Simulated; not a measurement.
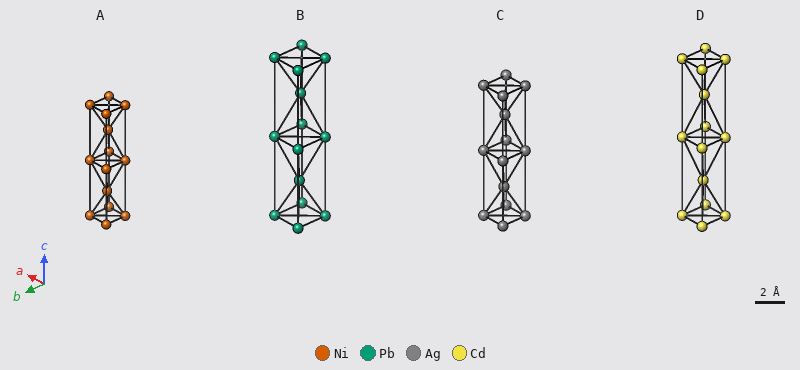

One structure type (space group P6_3/mmc for the parent) with different elements on its sites, each relaxed in cell and atoms to zero pressure (within 0.1 GPa). Style: ball-and-stick. Shown: the cell of the calculation, from a free direction.

Method: DFT PBE, scalar-relativistic, plane waves, PAW. Settings: plane-wave cutoff 420 eV; occupations gaussian; smearing width 0.1 eV. The k-mesh is chosen for each cell (18×18×6, 12×12×4, 18×18×4). Spin polarisation is switched on in some of the runs only.

Give the formulas, and rank the crystals by volume per atom, smallest first.

A = Ni (10.9 Å³), C = Ag (17.9 Å³), D = Cd (23.0 Å³), B = Pb (31.9 Å³).

Timing: 4 of the runs behind this (PBE cell relaxation) took 1.9 to 4.4 min of wall time each, on one thread of Intel Xeon Platinum 8259CL (Skylake/Cascade Lake). Shared hosts; development build.
